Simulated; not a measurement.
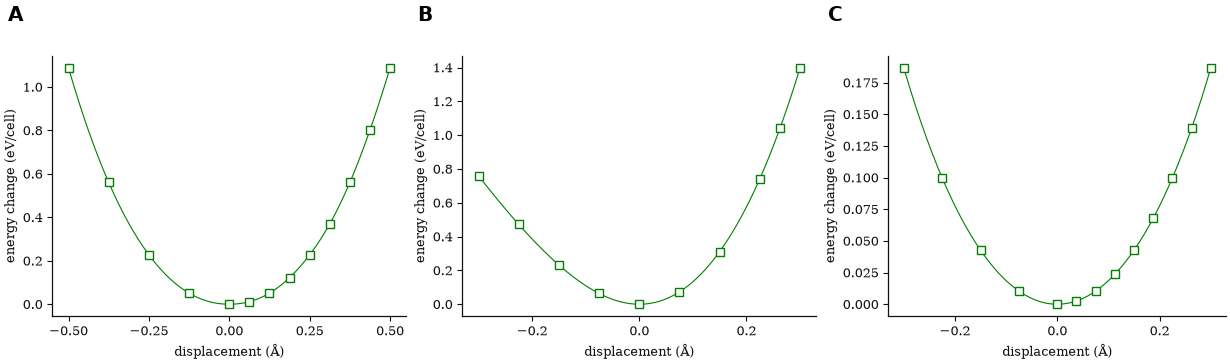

Each panel shows the energy change against displacement for one of these solids: AlCu, Pm-3m (No. 221), 13.5 Å³/atom, moved element Cu, direction [-0.57735, -0.57735, -0.57735]; SiGe, P6_3mc (No. 186), 21.2 Å³/atom, moved element Ge, direction [0.0, 0.0, 1.0]; WC, Fm-3m (No. 225), 10.5 Å³/atom, moved element W, direction [0.0, -0.70711, -0.70711].

Computed with an electronic-structure code: all atoms of one element of a crystal moved along a line, all else fixed, by plane-wave density functional theory with PAW datasets, free energies less that of the undisturbed cell; scalar-relativistic. Level: PBEsol, no spin polarisation.

**Which panel belongs to which solid?**

A is WC (energy change from 0.00 eV/cell to 1.09 eV/cell); B is SiGe (energy change from 0.00 eV/cell to 1.40 eV/cell); C is AlCu (energy change from 0.0000 eV/cell to 0.1866 eV/cell).

For AlCu, limits of the calculation: reference crystal is not relaxed.

For SiGe, limits of the calculation: gap closes along the scan on a mesh chosen for the insulator; narrow smearing for a metal.

For WC, limits of the calculation: reference crystal is not relaxed.

Run times: 28 of the runs behind this (PBEsol single point; inputs of 2 to 4 atoms) took 3.1 to 14 s of wall time each (median 9.5 s), on 1 to 2 threads of various AMD EPYC and Intel Xeon processors. The hosts were shared, so the times are rough. The program was a development build.
